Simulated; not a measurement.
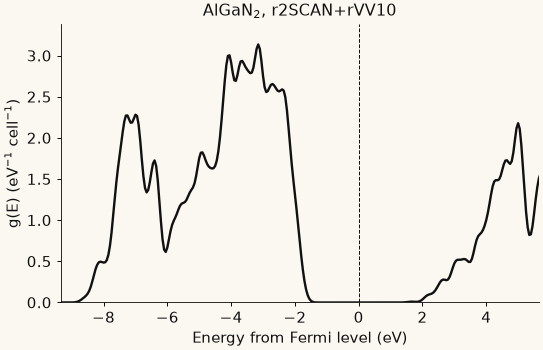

Write a caption that states what the plot shows.

Density of states of AlGaN₂, space group P-4m2, 4 atoms in the cell. Method: DFT, r2SCAN+rVV10, plane waves, PAW, no spin polarisation, 10×10×6 k mesh, 500 eV cutoff. Energies are counted from the Fermi level. The curve is built from the levels of the k mesh with Gaussians 0.3 eV wide, which also blur the band edges.

There is a gap; over the k points computed it is 3.37 eV (direct among those points). The upper group of valence states starts about 6.9 eV under the valence-band top (which lies at −1.7 eV on this axis), with a gap beneath it; it holds about 12 electrons a cell.

The r2SCAN+rVV10 single point behind this (4 atoms in its input) took 12 s of wall time on 2 threads of Arm Neoverse V2, with a peak memory of 0.53 GiB. The host was shared, so the time is rough. The program was a development build.
